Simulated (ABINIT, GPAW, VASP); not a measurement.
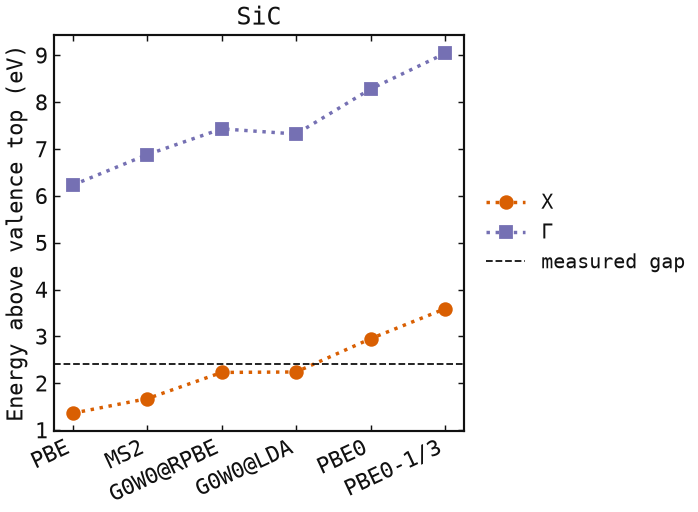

Lowest conduction level at each named k point, counted from the valence-band top at Γ, by several methods on one cell of zincblende SiC, space group F-43m, 2 atoms in the primitive cell; cubic a = 4.358 Å. All runs are without spin-orbit coupling and carry no moments. The dashed line is the measured gap, 2.40 eV (doi:10.1038/s41598-020-64415-4).

How far does each method lie from the measured gap?

Answer. The misses are −1.04 eV for PBE, −0.73 eV for MS2, −0.17 eV for G0W0@RPBE, −0.16 eV for G0W0@LDA, +0.55 eV for PBE0 and +1.19 eV for PBE0-1/3. The measured value also holds zero-point and thermal shifts, which these runs lack.

How do the methods rank at X?

Answer. From low to high: PBE 1.36, MS2 1.67, G0W0@RPBE 2.23, G0W0@LDA 2.24, PBE0 2.95, PBE0-1/3 3.59 eV. Too close to rank are G0W0@RPBE against G0W0@LDA (different programs, potentials, cutoffs and GW settings).

Do the methods agree on which of these conduction levels is lowest?

Answer. Yes: all put it at X.

```csv
method,program,X (eV),Γ (eV)
PBE,VASP,1.36,6.23
MS2,VASP,1.67,6.88
G0W0@RPBE,GPAW,2.23,7.43
G0W0@LDA,VASP,2.24,7.32
PBE0,VASP,2.95,8.28
PBE0-1/3,ABINIT,3.59,9.04
```

Settings. PBE: VASP PAW PBE potentials, release 64 (Si, C), 10×10×10 k mesh, 520 eV cutoff, Gaussian smearing of 0.028 eV (VASP 6.6.1). MS2: VASP PAW PBE potentials, release 64 (Si, C), 10×10×10 k mesh, 520 eV cutoff, tetrahedron occupations (VASP). G0W0@RPBE: RPBE, the program's PAW data sets (release 1.2.1) made for this functional, 6×6×6 k mesh, 650 eV cutoff, Fermi-Dirac smearing of 0.001 eV (GPAW 26.7.0), G0W0 with response cutoff 100 eV, frequency model plasmon pole and response bands 46, extrapolated in the response cutoff. G0W0@LDA: LDA, VASP PAW LDA potentials, release 64 (Si_GW, C_GW), 6×6×6 k mesh, 500 eV cutoff, Gaussian smearing of 0.01 eV (VASP 6.6.1), G0W0 with GW iterations 1, cutoff of the response function 200 eV, frequency points 50 and empty bands 132. PBE0: VASP PAW PBE potentials, release 64 (Si, C), 8×8×8 k mesh, 520 eV cutoff, Gaussian smearing of 0.02 eV (VASP). PBE0-1/3: SPMS NC PBE v1.0, 8×8×8 k mesh, 816 eV cutoff, fixed occupations (ABINIT 10.8.3 (patched build)).

These are six of the 50 methods that were run on this cell. The runs come from different programs and meshes, which adds differences of its own. LDA, GGA and most meta-GGA functionals understate gaps. MS2 and PBE0: the PAW data sets were made with another functional. PBE0 and PBE0-1/3: the k mesh is thin for exact exchange. G0W0@RPBE: the k mesh is coarse. G0W0@RPBE: the quasiparticle gap is taken among the few k points that were corrected. G0W0@RPBE: the long-wavelength limit can be off by a per cent or two. G0W0@LDA: bands, screening cutoff and mesh are small and nothing is extrapolated, so the quasiparticle values aren't converged. PBE0-1/3: the potentials were made for another functional. The GW runs differ in bands or cutoffs. The GW values that aren't extrapolated fall short of the basis limit.

Timing (inputs of 2 atoms): GPAW, 1.7 min on one thread. Time covers all that its run computed. The hosts were shared with other jobs.
